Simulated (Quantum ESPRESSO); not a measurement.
**Relaxation of cell and atoms, with input and output: BeTe (part 1 of 3)**

System: BeTe (F-43m, 2 atoms in the cell).
Method: Kohn-Sham DFT of a periodic cell, LDA, SSSP 1.3 efficiency PBE, no spin polarisation (Quantum ESPRESSO 7.5).

The structure derives from an entry of the Crystallography Open Database.

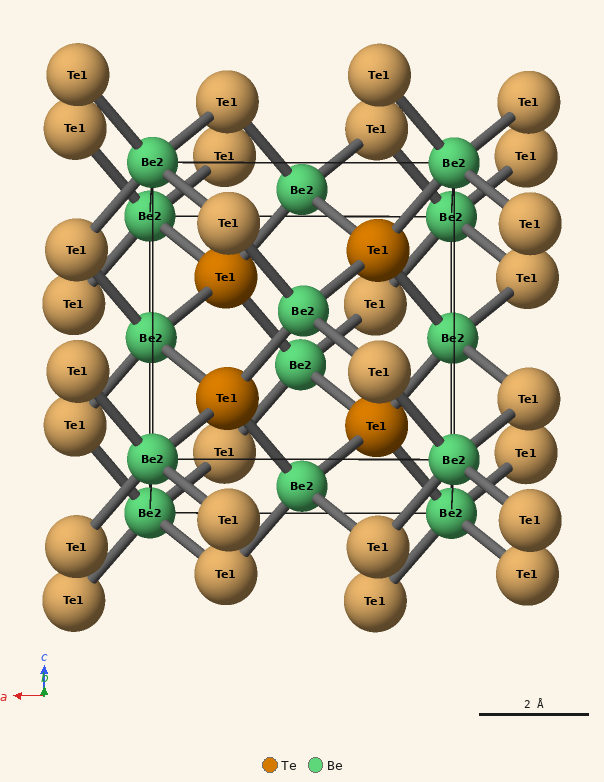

The structure (ball-and-stick view of the cell 4 times as large as that of the calculation, set on its symmetry axes, seen at an oblique angle; neighbours outside the cell are drawn fainter; atoms are numbered from 1 in the order of the input). An atom can appear more than once, as a periodic image.

### Results in brief

| quantity | value |
| --- | --- |
| outcome | converged |
| space group (tolerance 0.01 Å) | F-43m (216) |
| electrons treated | 10 |
| free energy | −740.6414 eV |
| Fermi energy | 6.778 eV |
| gap on the k-point mesh | 1.65 eV |
| pressure | 2.00 GPa |
| final volume | 42.13 Å³ |
| largest force (length of the vector) at the end | under 0.001 eV/Å |
| final cell | a = 3.906 Å, b = 3.906 Å, c = 3.906 Å, α = 60.00°, β = 60.00°, γ = 60.00° |
| hardware | 1 thread of Arm Neoverse V1, 24 GiB of memory available, shared host |
| wall time | 67 s |
| peak memory | 0.18 GiB |

### Notes

Further notes kept with the run: potentials made for another functional. Points of doubt noted for this run: potentials made for another functional.

### Input file
```
&CONTROL
  calculation = 'vc-relax'
  prefix = 'pwscf'
  outdir = './tmp'
  pseudo_dir = './pseudo'
  tprnfor = .true.
  tstress = .true.
  disk_io = 'low'
  nstep = 40
  forc_conv_thr = 0.0004
  etot_conv_thr = 1d-05
/
&SYSTEM
  ibrav = 0
  A = 3.91737157
  nat = 2
  ntyp = 2
  ecutwfc = 63
  ecutrho = 506
  nbnd = 10
  input_dft = 'pz'
  occupations = 'smearing'
  smearing = 'fd'
  degauss = 0.00367493
/
&ELECTRONS
  conv_thr = 4d-10
  electron_maxstep = 120
  mixing_beta = 0.5
/
&IONS
  ion_dynamics = 'bfgs'
/
&CELL
  cell_dynamics = 'bfgs'
  press = 20
  press_conv_thr = 0.3
/
ATOMIC_SPECIES
Te   127.6000 Te_pbe_v1.uspp.F.UPF
Be     9.0122 be_pbe_v1.4.uspp.F.UPF
CELL_PARAMETERS alat
   0.0000000000    0.7071067808    0.7071067808
   0.7071067808    0.0000000000    0.7071067808
   0.7071067808    0.7071067808    0.0000000000
ATOMIC_POSITIONS alat
Te     1.0606601712    1.0606601712    1.0606601712
Be     0.0000000000    0.0000000000    0.0000000000
K_POINTS automatic
8 8 8 0 0 0
```

Run as:
```bash
OMP_NUM_THREADS=1 pw.x -in pw.in > pw.out
```

### The program's output
```
This program is part of the open-source Quantum ESPRESSO suite
     for quantum simulation of materials; please cite
         "P. Giannozzi et al., J. Phys.:Condens. Matter 21 395502 (2009);
         "P. Giannozzi et al., J. Phys.:Condens. Matter 29 465901 (2017);
         "P. Giannozzi et al., J. Chem. Phys. 152 154105 (2020);
          URL
     in publications or presentations arising from this work. More details at

     IMPORTANT: XC functional enforced from input :
     Exchange-correlation= PZ
                           (   1   1   0   0   0   0   0)
     Any further DFT definition will be discarded
     Please, verify this is what you really want

     Message from routine setup:
     using ibrav=0 with symmetry is DISCOURAGED, use correct ibrav instead

     G-vector sticks info
     --------------------
     sticks:   dense  smooth     PW     G-vecs:    dense   smooth      PW
     Sum        1915     955    283                55345    19579    3143

     Using Slab Decomposition

     bravais-lattice index     =            0
     lattice parameter (alat)  =       7.4028  a.u.
     unit-cell volume          =     286.8573 (a.u.)^3
     number of atoms/cell      =            2
     number of atomic types    =            2
     number of electrons       =        10.00
     number of Kohn-Sham states=           10
     kinetic-energy cutoff     =      63.0000  Ry
     charge density cutoff     =     506.0000  Ry
     scf convergence threshold =      4.0E-10
     mixing beta               =       0.5000
     number of iterations used =            8  plain     mixing
     energy convergence thresh.=      1.0E-05
     force convergence thresh. =      4.0E-04
     press convergence thresh. =      3.0E-01
     Exchange-correlation= PZ
                           (   1   1   0   0   0   0   0)
     nstep                     =           40

     celldm(1)=   7.402759  celldm(2)=   0.000000  celldm(3)=   0.000000
     celldm(4)=   0.000000  celldm(5)=   0.000000  celldm(6)=   0.000000

     crystal axes: (cart. coord. in units of alat)
               a(1) = (   0.000000   0.707107   0.707107 )
               a(2) = (   0.707107   0.000000   0.707107 )
               a(3) = (   0.707107   0.707107   0.000000 )

     reciprocal axes: (cart. coord. in units 2 pi/alat)
               b(1) = ( -0.707107  0.707107  0.707107 )
               b(2) = (  0.707107 -0.707107  0.707107 )
               b(3) = (  0.707107  0.707107 -0.707107 )

     PseudoPot. # 1 for Te read from file:
     Te_pbe_v1.uspp.F.UPF
     Pseudo is Ultrasoft + core correction, Zval =  6.0
     Generated by new atomic code, or converted to UPF format
     Using radial grid of  891 points,  5 beta functions with:
                l(1) =   0
                l(2) =   0
                l(3) =   1
                l(4) =   1
                l(5) =   2
     Q(r) pseudized with  6 coefficients,  rinner =    1.800   1.800   1.800
                                                       1.800   1.800

     PseudoPot. # 2 for Be read from file:
     be_pbe_v1.4.uspp.F.UPF
     Pseudo is Ultrasoft, Zval =  4.0
     Generated by new atomic code, or converted to UPF format
     Using radial grid of  769 points,  6 beta functions with:
                l(1) =   0
                l(2) =   0
                l(3) =   0
                l(4) =   1
                l(5) =   1
                l(6) =   2
     Q(r) pseudized with 10 coefficients,  rinner =    1.000   1.000   1.000
                                                       1.000   1.000

     atomic species   valence    mass     pseudopotential
     Te                6.00   127.60000     Te( 1.00)
     Be                4.00     9.01220     Be( 1.00)

     24 Sym. Ops. (no inversion) found

   Cartesian axes

     site n.     atom                  positions (alat units)
         1        Te     tau(   1) = (   1.0606602   1.0606602   1.0606602  )
         2        Be     tau(   2) = (   0.0000000   0.0000000   0.0000000  )

     number of k points=    29  Fermi-Dirac smearing, width (Ry)=  0.0037
                       cart. coord. in units 2pi/alat
        k(    1) = (   0.0000000   0.0000000   0.0000000), wk =   0.0039062
        k(    2) = (   0.0883883   0.0883883  -0.0883883), wk =   0.0312500
        k(    3) = (   0.1767767   0.1767767  -0.1767767), wk =   0.0312500
        k(    4) = (   0.2651650   0.2651650  -0.2651650), wk =   0.0312500
        k(    5) = (  -0.3535534  -0.3535534   0.3535534), wk =   0.0156250
        k(    6) = (   0.1767767   0.0000000   0.0000000), wk =   0.0234375
        k(    7) = (   0.2651650   0.0883883  -0.0883883), wk =   0.0937500
        k(    8) = (   0.3535534   0.1767767  -0.1767767), wk =   0.0937500
        k(    9) = (  -0.2651650  -0.4419417   0.4419417), wk =   0.0937500
        k(   10) = (  -0.1767767  -0.3535534   0.3535534), wk =   0.0937500
        k(   11) = (  -0.0883883  -0.2651650   0.2651650), wk =   0.0937500
        k(   12) = (   0.0000000  -0.1767767   0.1767767), wk =   0.0468750
        k(   13) = (   0.3535534   0.0000000   0.0000000), wk =   0.0234375
        k(   14) = (   0.4419417   0.0883883  -0.0883883), wk =   0.0937500
        k(   15) = (  -0.1767767  -0.5303301   0.5303301), wk =   0.0937500
        k(   16) = (  -0.0883883  -0.4419417   0.4419417), wk =   0.0937500
        k(   17) = (   0.0000000  -0.3535534   0.3535534), wk =   0.0468750
        k(   18) = (   0.5303301   0.0000000  -0.0000000), wk =   0.0234375
        k(   19) = (  -0.0883883  -0.6187184   0.6187184), wk =   0.0937500
        k(   20) = (  -0.0000000  -0.5303301   0.5303301), wk =   0.0468750
        k(   21) = (  -0.7071068   0.0000000   0.0000000), wk =   0.0117188
        k(   22) = (   0.3535534   0.1767767  -0.0000000), wk =   0.0937500
        k(   23) = (  -0.2651650  -0.4419417   0.6187184), wk =   0.1875000
        k(   24) = (  -0.1767767  -0.3535534   0.5303301), wk =   0.0937500
        k(   25) = (  -0.1767767  -0.5303301   0.7071068), wk =   0.0937500
        k(   26) = (  -0.0883883  -0.4419417   0.6187184), wk =   0.1875000
        k(   27) = (  -0.0000000  -0.3535534   0.5303301), wk =   0.0937500
        k(   28) = (  -0.7071068   0.1767767   0.0000000), wk =   0.0468750
        k(   29) = (  -0.7071068   0.3535534   0.0000000), wk =   0.0234375

     Dense  grid:    55345 G-vectors     FFT dimensions: (  54,  54,  54)

     Smooth grid:    19579 G-vectors     FFT dimensions: (  40,  40,  40)

     Initial potential from superposition of free atoms

     starting charge       9.9996, renormalised to      10.0000
     Starting wfcs are    9 randomized atomic wfcs +    1 random wfcs

     Self-consistent Calculation

     iteration #  1     ecut=    63.00 Ry     beta= 0.50
     Davidson diagonalization with overlap
     ethr =  1.00E-02,  avg # of iterations =  4.7

     Threshold (ethr) on eigenvalues was too large:
     Diagonalizing with lowered threshold

     Davidson diagonalization with overlap
     ethr =  3.85E-04,  avg # of iterations =  2.0

     total energy              =     -54.43398721 Ry
     estimated scf accuracy    <       0.03915379 Ry

     iteration #  2     ecut=    63.00 Ry     beta= 0.50
     Davidson diagonalization with overlap
     ethr =  3.92E-04,  avg # of iterations =  1.4

     total energy              =     -54.43622010 Ry
     estimated scf accuracy    <       0.00377981 Ry

     iteration #  3     ecut=    63.00 Ry     beta= 0.50
     Davidson diagonalization with overlap
     ethr =  3.78E-05,  avg # of iterations =  4.0

     total energy              =     -54.43641126 Ry
     estimated scf accuracy    <       0.00025432 Ry

     iteration #  4     ecut=    63.00 Ry     beta= 0.50
     Davidson diagonalization with overlap
     ethr =  2.54E-06,  avg # of iterations =  4.7

     total energy              =     -54.43643275 Ry
     estimated scf accuracy    <       0.00001203 Ry

     iteration #  5     ecut=    63.00 Ry     beta= 0.50
     Davidson diagonalization with overlap
     ethr =  1.20E-07,  avg # of iterations =  2.6

     total energy              =     -54.43643551 Ry
     estimated scf accuracy    <       0.00000004 Ry

     iteration #  6     ecut=    63.00 Ry     beta= 0.50
     Davidson diagonalization with overlap
     ethr =  3.75E-10,  avg # of iterations =  4.2

     total energy              =     -54.43643567 Ry
     estimated scf accuracy    <          8.6E-09 Ry

     iteration #  7     ecut=    63.00 Ry     beta= 0.50
     Davidson diagonalization with overlap
     ethr =  8.60E-11,  avg # of iterations =  1.2

     total energy              =     -54.43643567 Ry
     estimated scf accuracy    <          4.8E-10 Ry

     iteration #  8     ecut=    63.00 Ry     beta= 0.50
     Davidson diagonalization with overlap
     ethr =  4.81E-12,  avg # of iterations =  2.4

     End of self-consistent calculation

          k = 0.0000 0.0000 0.0000 (  2421 PWs)   bands (ev):

   -92.7640  -6.7810   5.8472   5.8472   5.8472   9.3674   9.3674   9.3674
    10.0216  14.6155

          k = 0.0884 0.0884-0.0884 (  2430 PWs)   bands (ev):

   -92.7640  -6.6219   4.4558   5.5878   5.5878   9.4133   9.7511   9.7511
    11.2833  14.9981

          k = 0.1768 0.1768-0.1768 (  2439 PWs)   bands (ev):

   -92.7640  -6.1802   2.3368   5.1196   5.1196   9.2253  10.3038  10.3038
    13.2129  15.2494

          k = 0.2652 0.2652-0.2652 (  2428 PWs)   bands (ev):

   -92.7640  -5.6083   0.6496   4.7693   4.7693   9.0592  10.3807  10.3807
    13.8705  16.0661

          k =-0.3536-0.3536 0.3536 (  2452 PWs)   bands (ev):

   -92.7640  -5.3028  -0.0387   4.6452   4.6452   8.9982  10.3187  10.3187
    13.8106  17.1439

          k = 0.1768 0.0000 0.0000 (  2421 PWs)   bands (ev):

   -92.7640  -6.5687   4.7272   5.1176   5.1176   8.9475  10.4313  10.4313
    11.0415  14.0180

          k = 0.2652 0.0884-0.0884 (  2429 PWs)   bands (ev):

   -92.7640  -6.2192   2.9856   4.6019   4.7948   9.0850  10.5635  11.2210
    11.7118  14.5315

          k = 0.3536 0.1768-0.1768 (  2427 PWs)   bands (ev):

   -92.7640  -5.6767   1.2200   4.2717   4.3078   9.2888  10.6013  11.3526
    12.3843  15.8773

          k =-0.2652-0.4419 0.4419 (  2420 PWs)   bands (ev):

   -92.7640  -5.2417   0.1920   3.8380   4.3099   9.3382  10.5303  11.0537
    13.8527  15.8103

          k =-0.1768-0.3536 0.3536 (  2420 PWs)   bands (ev):

   -92.7640  -5.3473   0.4219   3.6568   4.5970   9.5262  10.6081  10.7802
    14.1014  15.7477

          k =-0.0884-0.2652 0.2652 (  2434 PWs)   bands (ev):

   -92.7640  -5.8698   1.7553   3.8063   5.0866   9.7757  10.4536  10.8032
    12.8756  14.2272

          k = 0.0000-0.1768 0.1768 (  2437 PWs)   bands (ev):

   -92.7640  -6.3673   3.4478   4.4458   5.5578   9.8228   9.8755  10.3651
    12.1233  14.1833

          k = 0.3536 0.0000 0.0000 (  2429 PWs)   bands (ev):

   -92.7640  -5.9756   2.8517   4.0289   4.0289   8.2664  10.1820  12.4692
    12.4692  14.9371

          k = 0.4419 0.0884-0.0884 (  2417 PWs)   bands (ev):

   -92.7640  -5.5206   1.6750   3.4074   3.6922   8.4136   9.9602  12.7983
    13.0802  16.7370

          k =-0.1768-0.5303 0.5303 (  2416 PWs)   bands (ev):

   -92.7640  -5.0723   0.7274   2.6409   3.6820   8.6163  11.4035  12.5960
    12.8271  16.5592

          k =-0.0884-0.4419 0.4419 (  2412 PWs)   bands (ev):

   -92.7640  -5.0054   0.6328   2.1811   3.9968   8.9491  12.2966  12.4173
    13.7115  14.6085

          k = 0.0000-0.3536 0.3536 (  2421 PWs)   bands (ev):

   -92.7640  -5.3899   1.2555   2.4367   4.5510   9.5204  11.4604  12.1515
    12.7261  14.2925

          k = 0.5303 0.0000-0.0000 (  2413 PWs)   bands (ev):

   -92.7640  -5.1925   1.2043   3.2808   3.2808   7.7318   8.7637  14.6378
    14.6378  17.0461

          k =-0.0884-0.6187 0.6187 (  2422 PWs)   bands (ev):

   -92.7640  -4.8626   0.7289   2.5672   3.1964   7.9566   9.1159  14.8935
    14.9022  17.2803

          k =-0.0000-0.5303 0.5303 (  2418 PWs)   bands (ev):

   -92.7640  -4.7800   0.8541   1.6462   3.4564   8.3247  11.1010  14.0105
    14.4416  15.2010

          k =-0.7071 0.0000 0.0000 (  2450 PWs)   bands (ev):

   -92.7640  -4.7597   0.4693   3.0214   3.0214   7.5196   8.2817  15.9722
    15.9722  17.9400

          k = 0.3536 0.1768-0.0000 (  2428 PWs)   bands (ev):

   -92.7640  -5.8127   2.1068   3.4118   4.5244   9.3455  10.9014  11.1314
    12.2915  15.1914

          k =-0.2652-0.4419 0.6187 (  2423 PWs)   bands (ev):

   -92.7640  -5.3004   0.9609   2.8624   4.0285   9.8060  10.5496  11.8957
    12.9109  16.0374

          k =-0.1768-0.3536 0.5303 (  2428 PWs)   bands (ev):

   -92.7640  -5.0362   0.4145   2.7593   3.7868   9.9255  10.2648  12.7541
    13.8753  14.4221

          k =-0.1768-0.5303 0.7071 (  2415 PWs)   bands (ev):

   -92.7640  -5.1071   1.1096   2.7042   3.2165   8.8625   9.7643  12.6322
    14.6009  16.9446

          k =-0.0884-0.4419 0.6187 (  2414 PWs)   bands (ev):

   -92.7640  -4.8246   0.8554   1.9728   3.0340   9.3569  11.2295  12.1802
    14.0685  15.6132

          k =-0.0000-0.3536 0.5303 (  2424 PWs)   bands (ev):

   -92.7640  -4.9219   0.9707   1.8047   3.4094   9.8334  11.3842  12.1984
    13.7956  14.8492

          k =-0.7071 0.1768 0.0000 (  2410 PWs)   bands (ev):

   -92.7640  -4.7377   0.6818   2.4908   2.6507   8.6764   9.3277  14.4552
    14.5835  17.2177

          k =-0.7071 0.3536 0.0000 (  2400 PWs)   bands (ev):

   -92.7640  -4.7154   1.0599   1.8532   2.3512  11.0317  11.2795  11.6083
    12.2640  17.1017

     the Fermi energy is     6.6860 ev

!    total energy              =     -54.43643568 Ry
     estimated scf accuracy    <          5.0E-11 Ry
     smearing contrib. (-TS)   =      -0.00000000 Ry
     internal energy E=F+TS    =     -54.43643567 Ry

     The total energy is F=E-TS. E is the sum of the following terms:
     one-electron contribution =     -16.25334434 Ry
     hartree contribution      =       7.44295517 Ry
     xc contribution           =     -19.17618823 Ry
     ewald contribution        =     -26.44985827 Ry

     convergence has been achieved in   8 iterations

     Forces acting on atoms (cartesian axes, Ry/au):

     atom    1 type  1   force =    -0.00000000   -0.00000000   -0.00000000
     atom    2 type  2   force =     0.00000000    0.00000000   -0.00000000

     Total force =     0.000000     Total SCF correction =     0.000000

     Computing stress (Cartesian axis) and pressure

          total   stress  (Ry/bohr**3)                   (kbar)     P=       13.72
   0.00009325  -0.00000000  -0.00000000           13.72       -0.00       -0.00
  -0.00000000   0.00009325   0.00000000           -0.00       13.72        0.00
   0.00000000   0.00000000   0.00009325            0.00        0.00       13.72

     BFGS Geometry Optimization
     Energy error            =      3.9E-05 Ry
     Gradient error          =      2.3E-31 Ry/Bohr
     Cell gradient error     =      6.3E+00 kbar

     number of scf cycles    =   1
     number of bfgs steps    =   0

     enthalpy           new  =     -54.3974353494 Ry

     new trust radius        =       0.0036162182 bohr
     new conv_thr            =       0.0000000004 Ry

     new unit-cell volume =    285.93957 a.u.^3 (    42.37187 Ang^3 )
     density =      5.35379 g/cm^3

CELL_PARAMETERS (alat=  7.40275940)
  -0.000000000   0.706351903   0.706351903
   0.706351903  -0.000000000   0.706351903
   0.706351903   0.706351903   0.000000000

ATOMIC_POSITIONS (alat)
Te               1.0595278544        1.0595278544        1.0595278544
Be               0.0000000000        0.0000000000       -0.0000000000

     NEW-OLD atomic charge density approx. for the potential
     New effective cutoffs (rho, wfc):  506.44   63.12

     Self-consistent Calculation

     iteration #  1     ecut=    63.00 Ry     beta= 0.50
     Davidson diagonalization with overlap
     ethr =  1.00E-06,  avg # of iterations =  2.0

     Threshold (ethr) on eigenvalues was too large:
     Diagonalizing with lowered threshold

     Davidson diagonalization with overlap
     ethr =  1.70E-08,  avg # of iterations =  2.0

     total energy              =     -54.43634285 Ry
     estimated scf accuracy    <       0.00000177 Ry

     iteration #  2     ecut=    63.00 Ry     beta= 0.50
     Davidson diagonalization with overlap
     ethr =  1.77E-08,  avg # of iterations =  1.0

     total energy              =     -54.43634311 Ry
     estimated scf accuracy    <       0.00000006 Ry

     iteration #  3     ecut=    63.00 Ry     beta= 0.50
     Davidson diagonalization with overlap
     ethr =  6.02E-10,  avg # of iterations =  3.9

     total energy              =     -54.43634314 Ry
     estimated scf accuracy    <          5.6E-09 Ry

     iteration #  4     ecut=    63.00 Ry     beta= 0.50
     Davidson diagonalization with overlap
     ethr =  5.64E-11,  avg # of iterations =  2.1

     End of self-consistent calculation

          k = 0.0000 0.0000 0.0000 (  2421 PWs)   bands (ev):

   -92.7191  -6.7647   5.8860   5.8860   5.8860   9.4034   9.4034   9.4034
    10.0851  14.6643

          k = 0.0885 0.0885-0.0885 (  2430 PWs)   bands (ev):

   -92.7191  -6.6049   4.4901   5.6251   5.6251   9.4563   9.7889   9.7889
    11.3439  15.0457
```
